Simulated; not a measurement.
System: Ta, space group Im-3m (No. 229).

The given structure:
```yaml
crystal:
  lattice:
    - [-1.65939, 1.65939, -1.65939]
    - [-1.65939, -1.65939, 1.65939]
    - [0.00000, 6.63758, 6.63758]
  atoms:
    - { symbol: Ta, position: [0.00000, 0.00000, 0.87500] }
    - { symbol: Ta, position: [0.50000, 0.50000, 0.12500] }
    - { symbol: Ta, position: [0.00000, 0.00000, 0.37500] }
    - { symbol: Ta, position: [0.50000, 0.50000, 0.62500] }
```

Method: rigid slide of a crystal across a plane by tilting cell vector c, one fault a cell, unrelaxed, by plane-wave density functional theory with PAW datasets, free energies less that of the undisturbed cell; scalar-relativistic. Level: PBE, no spin polarisation.

- wave cutoff: 420 eV
- k mesh: 22×22×7
- occupations: Gaussian
- smearing width: 0.15 eV
- k shift: (0, 0, 0) (mesh steps)
- start: relaxed
- height of the cut: 0 (fraction of cell vector c)
- slip vector: (1, 0) (multiples of cell vectors a and b)

The points at slip 0.6, 0.7, 0.8 and 0.9 follow from computed ones by symmetry.

What does the calculation give for the fault energy and shear traction against slip? The slip takes the values 0.0, 0.1, 0.2, 0.3, 0.4, 0.5, 0.6, 0.7, 0.8, 0.9.

The highest fault energy among the points, a lower bound to the barrier to rigid slip along this vector, is 879 mJ/m² at slip 0.5; no local minimum, hence no metastable fault, shows among the points. The shear traction goes from 0.00 GPa at slip 0.0 to −7.17 GPa at 0.9, not monotonically, with a high of 9.45 GPa at 0.2 and a low of −9.45 GPa at 0.8. The spacing at cut is 2.35 Å.

```tsv
slip (fraction of the slip vector)	fault energy (mJ/m²)	shear traction (GPa)
0.0	0.0	0.00
0.1	116.3	7.17
0.2	360.3	9.45
0.3	631.1	8.62
0.4	820.5	4.29
0.5	879.3	0.00
0.6	820.5	-4.29
0.7	631.1	-8.62
0.8	360.3	-9.45
0.9	116.3	-7.17
```

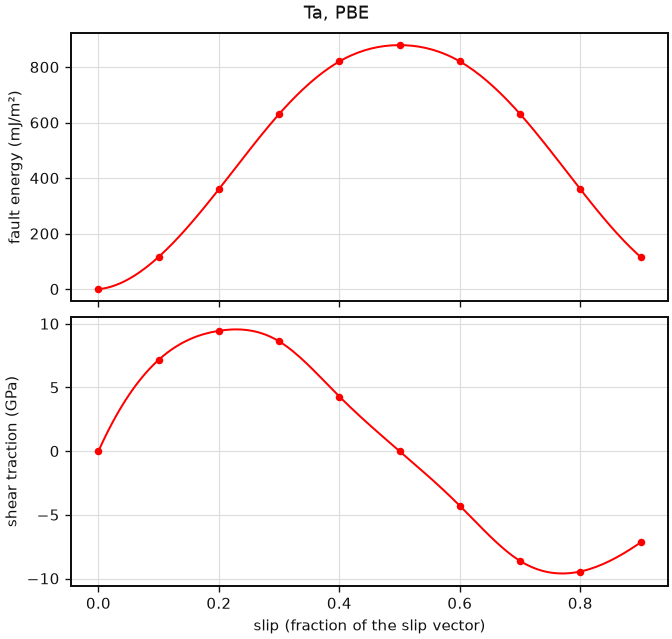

Cost: 6 of the runs behind this (PBE single point; inputs of 4 atoms) took 72 s to 2.8 min of wall time each (median 2.6 min), on 2 threads of Intel Xeon at 2.5 GHz (Skylake/Cascade Lake). Launch command: `dft run input.yaml --threads 2 --pin off --max-ram 5120MiB --backend cpu --events-out ev --progress --plain --runs-dir out`. The hosts were shared with other jobs. The program was a development build.
